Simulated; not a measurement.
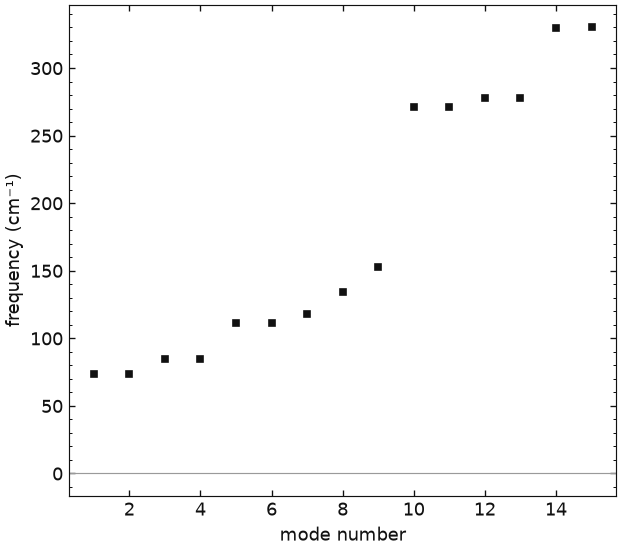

The picture above shows the zone-centre optical phonon frequencies (the three acoustic modes are left out).

Method: harmonic phonon frequencies at the zone centre with atoms at rest in the given cell, without the long-range term of polar modes, the three translations left out, imaginary frequencies are negative; plane waves with PAW datasets, Γ-centred k mesh. Level: LDA, no spin polarisation.

For which of these solids was it computed?
A. Al₃Ru₂, I4/mmm (No. 139), 13.2 Å³/atom
B. Hf₂S, P6_3/mmc (No. 194), 18.4 Å³/atom
C. TiPd₃, Pm-3m (No. 221), 14.4 Å³/atom

B, Hf₂S: modes from 73.3 to 330.4 cm⁻¹. The others give: Al₃Ru₂, modes from 148.3 to 403.1 cm⁻¹; TiPd₃, modes from 138.7 to 214.7 cm⁻¹.

For Al₃Ru₂, limits of the calculation: metal sensitive to the k mesh.

For Hf₂S, limits of the calculation: metal sensitive to the k mesh.

For TiPd₃, limits of the calculation: metal sensitive to the k mesh.

Time and hardware: of two of the runs behind this (LDA phonon), the shorter took 6.4 min of wall time and the longer 9.6 min, on 1 to 2 threads of Arm Neoverse V2 or Intel Xeon Platinum 8259CL (Skylake/Cascade Lake). The hosts were shared, and the program was a development build.
